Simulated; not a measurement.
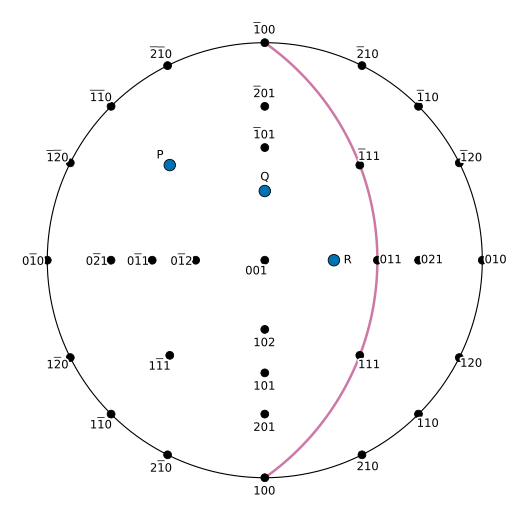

For SiGe, coordinates from a relaxation with DFT PBE, scalar-relativistic, plane waves, PAW: stereographic projection of plane normals (upper hemisphere) centred on (0 0 1). The drawing is computed from the coordinates (standard cell, symmetry found to 0.002 Å).

a = 3.958 Å, b = 3.963 Å, c = 5.604 Å, α = 90.00°, β = 90.00°, γ = 90.00°.

### Index the poles marked P, Q, R.

P is (−1 −1 1), 63.4° from the centre; Q is (−1 0 2), 35.3° from the centre; R is (0 1 2), 35.3° from the centre.

### Which zone does the coloured great circle trace?

The zone [0 1 −1]: its poles satisfy k − l = 0.

### What is the angle between the normals of (−1 −1 1) and (2 1 0), and what are their d_hkl = 1/|g|?

148.1°; d = 2.505 Å and 1.771 Å.

Timing: the PBE cell relaxation behind this (8 atoms in its input) needed 44 s of wall time on one thread of AMD EPYC 9R45 (Zen 5), with a peak memory of 0.63 GiB. The host was shared, so the time is rough. The program was a development build.
